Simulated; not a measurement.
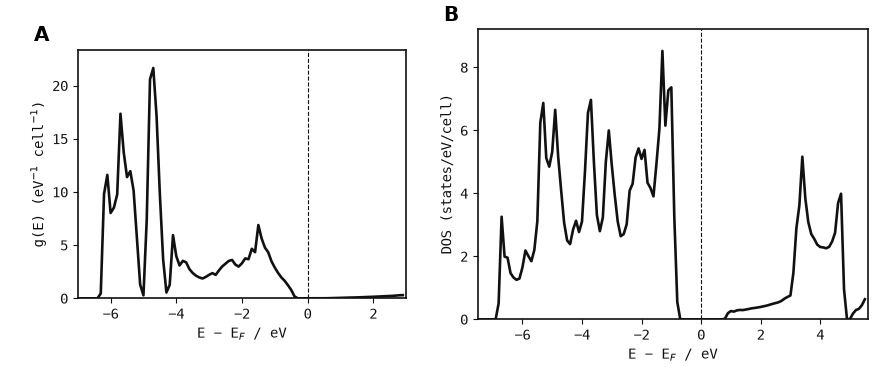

Two computed total densities of states (energies from the Fermi level, put mid-gap where there is a gap).

Question: Match each plot to its system.
1. ZnO, space group P6_3mc (No. 186), 4 atoms in the cell; PBE, the program
2. Li3TaO4, space group I4/mmm, 8 atoms in the cell; PBEsol, the program

Answer: A is 1 (ZnO: gap 0.7 eV, 4 atoms in the cell); B is 2 (Li3TaO4: gap 1.6 eV, 8 atoms in the cell).

Of two timed runs behind this, the shorter needed 42 s of wall time and the longer 62 s, on 1 to 2 threads of Arm Neoverse V1 or Intel Xeon 6975P-C (Granite Rapids). Shared hosts; development build.
